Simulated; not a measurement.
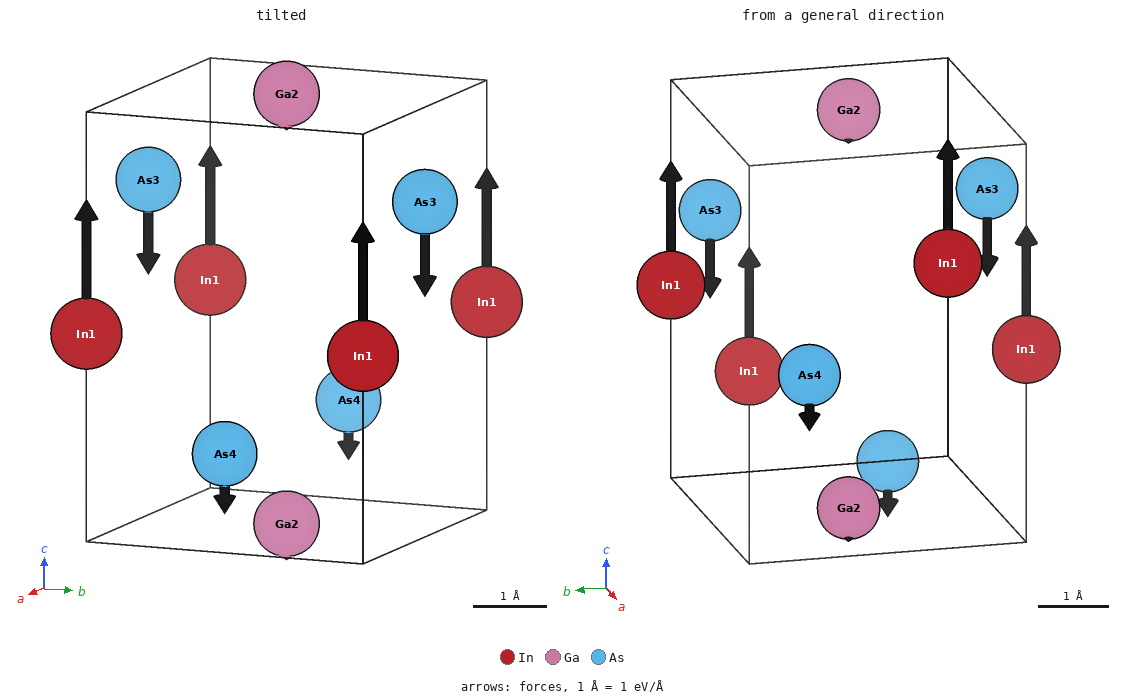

Spheres-only drawing of the structure, looking slightly off an axis and from a general direction. The simulation cell is outlined; an atom on or near a face, edge or corner is repeated at each equivalent position. The arrows are the computed forces on the atoms.

System: InGaAs2. Setup: DFT PBE, scalar-relativistic, plane waves, PAW; a 420 eV plane-wave basis, 6×6×6 k-mesh, Gaussian smearing of 0.02 eV, no spin polarisation.

Is the structure at a minimum of the energy?

Answer. No. The atoms still feel forces of up to about 1.4 eV/Å, far above a usual threshold of 0.01 to 0.03 eV/Å.

Which atom feels the largest force?

Answer. In1, about 1.4 eV/Å.

The initial geometry was a structure listed in the Materials Project. The cell was then strained or its atoms displaced on purpose. A calculation with the program used it as input.

Cost: the PBE single point behind this (4 atoms in its input) needed 31 s (wall time) on one thread (processor not recorded). The program was a development build.
